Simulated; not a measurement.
KF

Space group Fm-3m.

```
CELL_PARAMETERS angstrom
5.34370 0.00000 0.00000
0.00000 5.34370 0.00000
0.00000 0.00000 5.34370
ATOMIC_POSITIONS crystal
K 0.00000 0.00000 0.00000
K 0.50000 0.50000 0.00000
K 0.50000 0.00000 0.50000
K 0.00000 0.50000 0.50000
F 0.50000 0.00000 0.00000
F 0.00000 0.50000 0.00000
F 0.00000 0.00000 0.50000
F 0.50000 0.50000 0.50000
```

Computed with DFT PBE, scalar-relativistic, plane waves, PAW.

Q: What will a map of ρ − Σ ρ(atoms) show?

A: F–K (2.67 Å): Δρ is about zero at the midpoint, so little or no bond charge builds up halfway.
Over the whole cell, outside the masked cores, the largest gain lies at the edge of the masked core of F, and the largest loss, 0.03 e/Å³, lies 2.3 Å from a potassium nucleus and 2.3 Å from a fluorine one.
In all about 0.22 e an atom is rearranged against the free atoms.
Bader charges: K +0.86 and F −0.86 e.

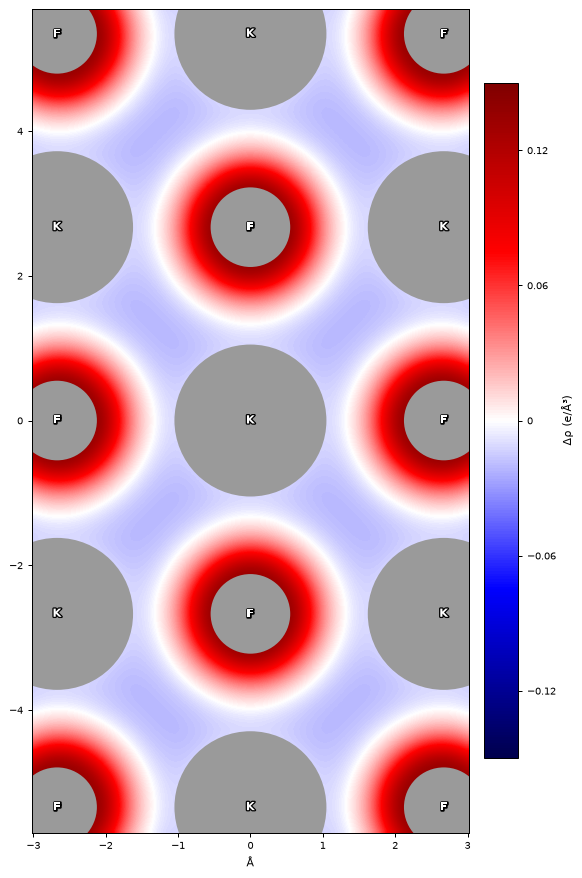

Computed deformation density: a map on the (010) plane of the conventional cell, with grey discs over the atomic cores.

Cores are masked to 1.0 Å (K) and 0.6 Å (F).

The plotted fields are those of the smooth pseudo-waves, so they aren't physical inside the PAW spheres.

Cost of the run: 12 s on 1 thread of Arm Neoverse N1 (shared host), peak memory 0.29 GiB.
